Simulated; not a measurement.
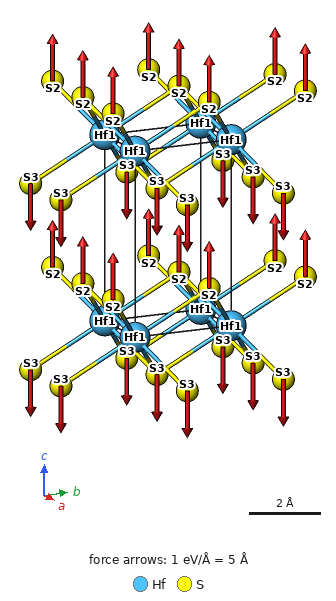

A changed version of a symmetric starting cell of HfS₂ (made from another compound by putting Hf in place of Pt), with the computed forces as red arrows. Besides, all lengths are scaled by −0.4 % (volume −1.3 %). A ball-and-stick model of the cell of the calculation, seen slightly off an axis.

All numbers below come from DFT PBE, scalar-relativistic, plane waves, PAW. Settings: plane-wave cutoff 420 eV; k-point mesh 9 × 9 × 6; occupations gaussian; smearing width 0.02 eV; no spin polarisation.

Q: Where do the forces point?

A: The atoms keep their fractional coordinates. No relaxation follows. The starting cell wasn't computed here and needn't be at equilibrium, so the pressure needn't be due to the change alone. The pressure is 1.0 GPa (not all of it need come from the change, since the unchanged cell can be under pressure at this level too). The principal stresses (compression positive) are 6.9 GPa along c and −2.0 GPa across it. The largest forces, 0.27 eV/Å, act on S2 and S3; on S2 it points along +c. Some distances before and after: Hf–S 2.565 → 2.554 Å. The space group stays P-3m1 (No. 164).

Timing: the PBE single point behind this (3 atoms in its input) took 3.2 s of wall time on one thread (processor not recorded). Launch command: `dft run input.yaml --threads 1 --pin off --max-ram 1331MiB --backend cpu --events-out ev --progress --plain --runs-dir out`. The program was a development build.
